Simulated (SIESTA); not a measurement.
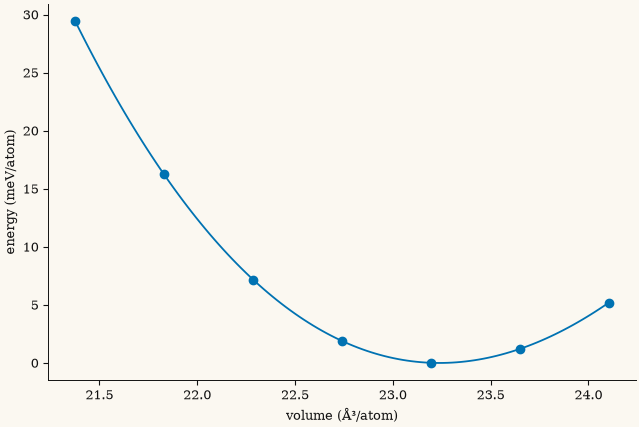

The figure shows the energy against volume.

Computed with SIESTA 5.4.2: DFT in numerical atomic orbitals with pseudopotentials, no spin polarisation; energies at scaled volumes of the given cell, shape and fractions fixed, counted from the fit's minimum, third-order Birch-Murnaghan fit. Level: PBEsol.

For which of these solids was it computed?
A. BN, Fmm2 (No. 42)
B. ZrPbO₃, Amm2 (No. 38)
C. MgS, F-43m (No. 216)

Answer. C, MgS: energy from 0.02 meV/atom to 29.43 meV/atom, V0 23.24 Å³/atom, B0 54.9 GPa. The others give: BN, energy from 0.00 meV/atom to 49.96 meV/atom, V0 9.677 Å³/atom, B0 232 GPa; ZrPbO₃, energy from 0.44 meV/atom to 37.82 meV/atom, V0 14.47 Å³/atom, B0 165 GPa.

For BN, limits of the calculation: mulliken charges of long orbitals; the atomic fractions, and in a volume scan the shape, are frozen while scaling, which makes layered, chain and framework solids too stiff.

For MgS, limits of the calculation: mulliken charges of long orbitals.

For ZrPbO₃, limits of the calculation: mulliken charges of long orbitals; spin-orbit coupling left out, heavy elements; the atomic fractions, and in a volume scan the shape, are frozen while scaling, which makes layered, chain and framework solids too stiff.

Cost: 3 timed runs behind this (PBEsol equation of state; inputs of 2 to 5 atoms) took 1.9 to 22 min of wall time each, on one thread of various Arm Neoverse and Intel Xeon processors. The hosts were shared, so the times are rough.
